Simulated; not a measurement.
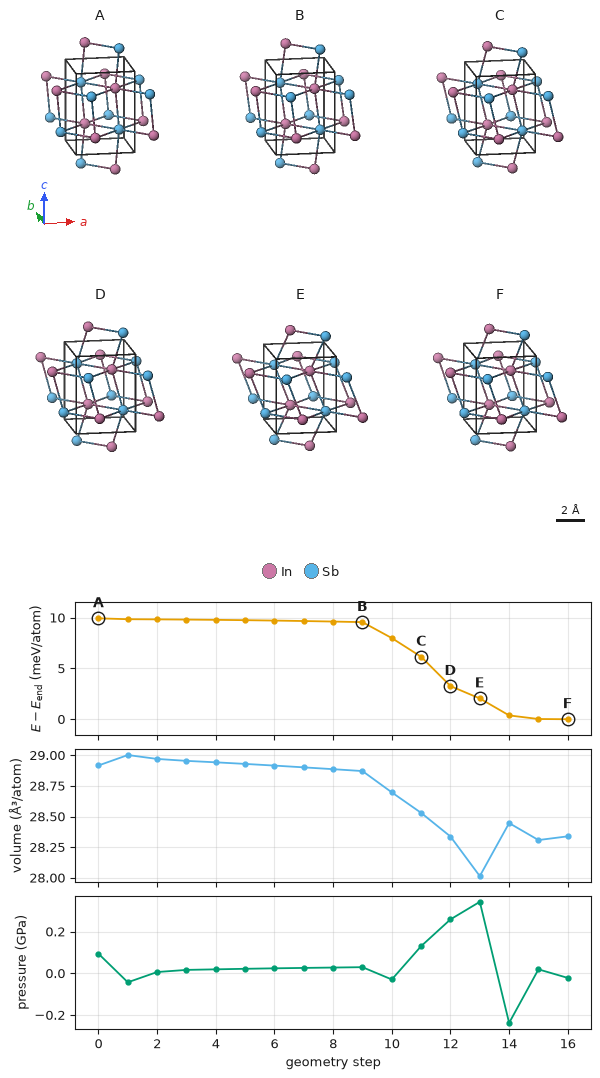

Frames of a relaxation of a crystal of InSb (set up in Cmcm), marked on the history of the run. A ball-and-stick model of the cell of the calculation, seen slightly off an axis.

Theory: DFT PBE, scalar-relativistic, plane waves, PAW.

Input
```yaml
crystal:
  lattice:
    - [3.063314, -3.081373, 0.0]
    - [3.063314, 3.081373, 0.0]
    - [0.0, 0.0, 6.126894]
  atoms:
    - { symbol: In, position: [0.279411, 0.720589, 0.25] }
    - { symbol: In, position: [0.720589, 0.279411, 0.75] }
    - { symbol: Sb, position: [0.777205, 0.222795, 0.25] }
    - { symbol: Sb, position: [0.222795, 0.777205, 0.75] }
basis:
  ecutwfc: 420
kpoints:
  mp_grid: { grid: [10, 10, 8] }
hamiltonian:
  xc: pbe
scf:
  occupations: { method: gaussian, width: 0.1 }
output:
  forces: true
  stress: true
  eigenvalues: true
relax:
  adjacent_minimum: "off"
  f_tol: 0.005
  max_steps: 80
  cell: { stress_tol: 0.05 }
```

Command:
```bash
dft run input.yaml --threads 1 --pin off --max-ram 2560MiB --backend cpu --events-out ev --progress --plain --runs-dir out
```

Q: What happens along the run?

A: The run was cut off at its time limit before it had confirmed the relaxation, so the last structure need not be the relaxed one. After 16 geometry steps the energy has fallen by 9.9 meV per atom. Largest force component: 0.011 eV/Å at the start, 0.0049 eV/Å at the end. The pressure goes from 0.09 to −0.02 GPa. The largest moves relative to the cell, 0.48 Å, are those of In1 and In2. In1 goes along [1 −1 0]. By element the largest moves are In 0.48 Å, Sb 0.41 Å. The volume changes by −2.0 %, with a = b 4.345 → 4.456 Å (+2.6 %), c 6.127 → 5.717 Å (−6.7 %), γ 90.3° → 93.2°. Near-neighbour distances that change, for instance: In1–Sb3 3.095 → 3.323 Å, In1–Sb3 (another image) 3.068 → 3.154 Å, In1–Sb4 3.083 → 3.119 Å. Bond angles that change, for instance: Sb4–In1–Sb4 167.0° → 132.8°, In2–Sb3–In2 167.0° → 132.8°, Sb3–In1–Sb4 83.5° → 66.4°. The space group stays Cmcm (No. 63). The run took 24 min on 1 thread of AMD EPYC 7571 (shared host), peak memory 0.75 GiB. From step 0 to 9: In atoms move most (0.08 Å), volume −0.2 %, energy −0.4 meV per atom. From step 9 to 11: In atoms move most (0.20 Å), volume −1.2 %, energy −3.4 meV per atom. From step 11 to 12: In atoms move most (0.06 Å), volume −0.7 %, energy −2.9 meV per atom. From step 12 to 13: In atoms move most (0.21 Å), volume −1.1 %, energy −1.2 meV per atom. From step 13 to 16: Sb atoms move most (0.09 Å), volume +1.2 %, energy −2.0 meV per atom.
